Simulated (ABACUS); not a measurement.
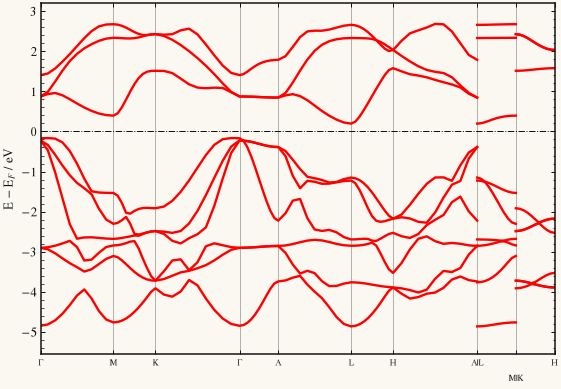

Band structure. Energies are counted from the Fermi level.

What lattice type does the k path imply?

Answer. A hexagonal (primitive) lattice: the path Γ–M–K–Γ–A–L–H–A|L–M|K–H runs through the special points of its Brillouin zone.

The material is CdI2-type ZrSe$_{2}$, space group P-3m1, 3 atoms in the cell; a = 3.798 Å, c = 6.192 Å (hexagonal axes).

Level of theory: PBE, GBRV ultrasoft 1.5 PBE, no spin polarisation, no spin-orbit coupling, 544 eV cutoff, Fermi-Dirac smearing of 0.05 eV; code ABACUS.

Read off the fundamental gap and say whether it is direct.

Answer. The material is gapped. The gap along this path is 0.36 eV and indirect, from the valence-band top between K and Γ to the conduction-band bottom at L; the smallest direct gap is 1.04 eV, at Γ. At Γ the top valence band lies only 0.01 eV lower.

What are the direct gaps at L, A and Γ?

Answer. The direct gaps are 1.35 eV at L, 1.23 eV at A and 1.04 eV at Γ.

How much do the top valence band and the lowest conduction band disperse along the path?

Answer. The top valence band spans 2.1 eV and the lowest conduction band 1.4 eV.

The density is read from an earlier self-consistent run, whose mesh may be coarse. Spin-orbit coupling is left out, which matters for Se. LDA, GGA and most meta-GGA functionals understate gaps.

Time and hardware: the ABACUS run behind this (3 atoms in its input, one SCF iteration) took 9.2 s of wall time on 4 MPI ranks of Intel Xeon 6975P-C (Granite Rapids). Command: `OMP_NUM_THREADS=1 mpirun -np 4 abacus > log`. The host was shared, so the time is rough.
